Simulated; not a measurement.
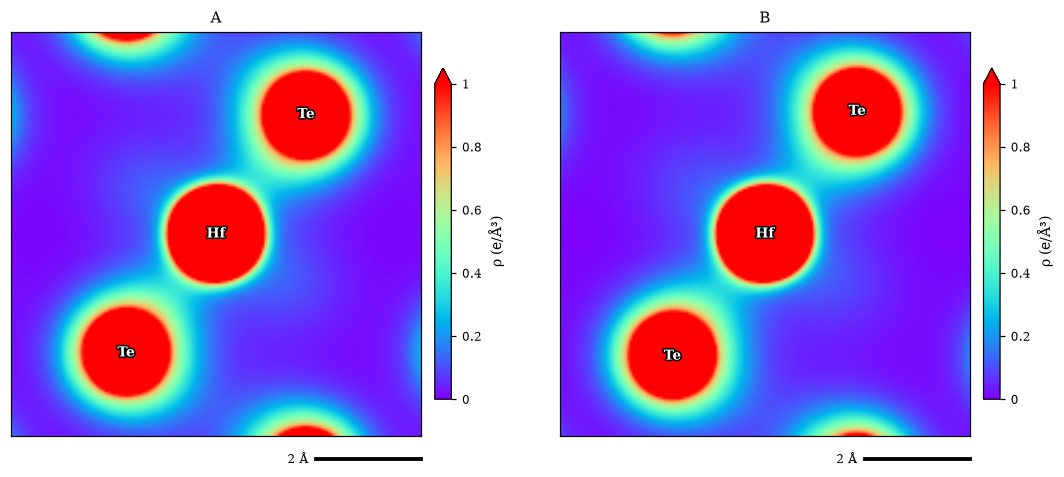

HfTe2. The valence pseudo-density of two cells that differ in size, on the (110) plane of each (indices in the axes of the calculation cell), at one length scale and on one colour scale; one has 31.1 and the other 33.7 Å³ an atom.

All numbers below come from an electronic-structure code, Kohn-Sham DFT of a periodic cell, revPBE with D3(BJ), built-in PAW.

The density is the valence pseudo-density of a PAW calculation; it isn't the true density close to the nuclei.

The larger cell:

```xyz
3
Lattice="4.0449 0.0000 0.0000 -2.0225 3.5030 0.0000 0.0000 0.0000 7.1249" Properties=species:S:1:pos:R:3 pbc="T T T"
Hf    0.0000    0.0000    0.0000
Te    2.0225    1.1677    5.3629
Te    0.0000    2.3354    1.7620
```

The smaller cell: a = 3.938 Å, b = 3.938 Å, c = 6.937 Å, α = 90.00°, β = 90.00°, γ = 120.00°.

**Which is the denser cell? Describe the effect of the change.**

Panel A is the smaller cell, by 8 % in volume. From the larger cell to the smaller, Hf–Te goes from 2.93 to 2.85 Å, and the density at its midpoint from 0.34 to 0.38 e/Å³; the pressure goes from −3.9 to 0.6 GPa.

Run times: two timed runs behind this (revPBE+D3(BJ) single point; inputs of 3 atoms) took 4.8 s of wall time each, on 2 threads of Arm Neoverse V1. Launch command: `dft run input.yaml --threads 2 --pin off --max-ram 5120MiB --backend cpu --events-out ev --progress --plain --runs-dir out`. The hosts were shared, and the program was a development build.
